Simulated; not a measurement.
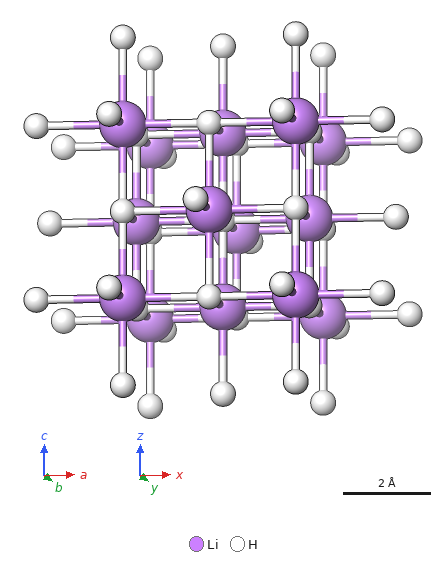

A scan of a crystal of LiH (Fm-3m): the cell is strained equally along x and y and separately along z, with the atoms kept at their fractional coordinates. x, y and z are the Cartesian axes of the input. The picture shows the reference cell. A ball-and-stick model of the conventional cell (4 times the calculation's cell), seen along the b axis, with a slight tilt. Lengths and directions refer to the drawn axes.

These are results of DFT r2SCAN, scalar-relativistic, plane waves, PAW, not measurements. (plane-wave cutoff 500 eV; k-point mesh 10 × 10 × 10; occupations gaussian; smearing width 0.05 eV; no spin polarisation). Energies (free energies at the smearing named) are counted from the cell as listed in its source, which wasn't relaxed.

Input file:
```yaml
crystal:
  lattice:
    - [0.0, 2.0325, 2.0325]
    - [2.0325, 0.0, 2.0325]
    - [2.0325, 2.0325, 0.0]
  atoms:
    - { symbol: Li, position: [0.0, 0.0, 0.0] }
    - { symbol: H, position: [0.5, 0.5, 0.5] }
basis:
  ecutwfc: 500
kpoints:
  mp_grid: { grid: [10, 10, 10] }
hamiltonian:
  xc: r2scan
scf:
  occupations: { method: gaussian, width: 0.05 }
output:
  forces: true
  stress: true
  eigenvalues: true
  write_density: true
  write_potential: true
  elf: true
  volumetric_format: npy
```

Run as
```bash
dft run input.yaml --threads 1 --pin off --max-ram 2560MiB --backend cpu --events-out ev --progress --plain --runs-dir out
```

Question: Predict the energy profile on a grid with rows −0.080, −0.040, 0.000, 0.040, 0.080 and columns −0.080, −0.040, 0.000, 0.040, 0.080 (strain along x and y; strain along z).

Answer: Rows: strain along x and y; columns: strain along z; values in meV/atom.

```csv
,−0.080,−0.040,0.000,0.040,0.080
−0.080,40.4,27.3,23.2,25.3,31.6
−0.040,15.1,4.0,1.7,5.5,13.4
0.000,9.2,0.3,0.0,5.7,15.5
0.040,17.0,10.5,12.5,20.4,32.2
0.080,34.1,30.3,34.8,45.0,59.1
```

In pairs of (strain along x and y; strain along z): the lowest computed point lies at (0.000, 0.000) (0.0 meV/atom), the highest at (0.080, 0.080) (59.1 meV/atom). The valley is tilted: raising the in-plane strain is made harder by raising the strain along z. Over the ranges scanned the energy rises more along the first axis, the in-plane strain. The pressure runs from −6.3 GPa at (0.080, 0.080) to 10.5 GPa at (−0.080, −0.080).

As a map, interpolated between the computed points (dots):

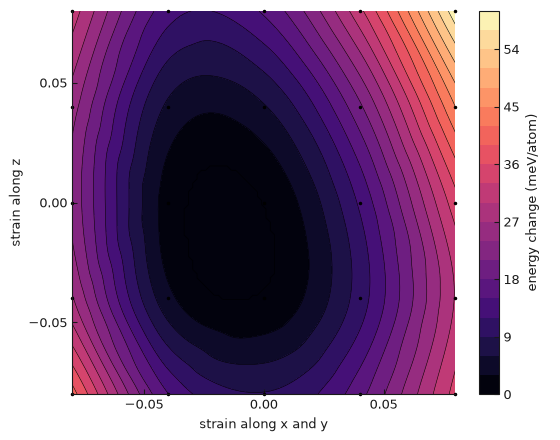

Run times: 25 of the runs behind this (r2SCAN single point; inputs of 2 atoms) needed 0.97 to 2.8 s of wall time each (median 2 s), on one thread of Arm Neoverse V1. The hosts were shared, so the times are rough. The program was a development build.
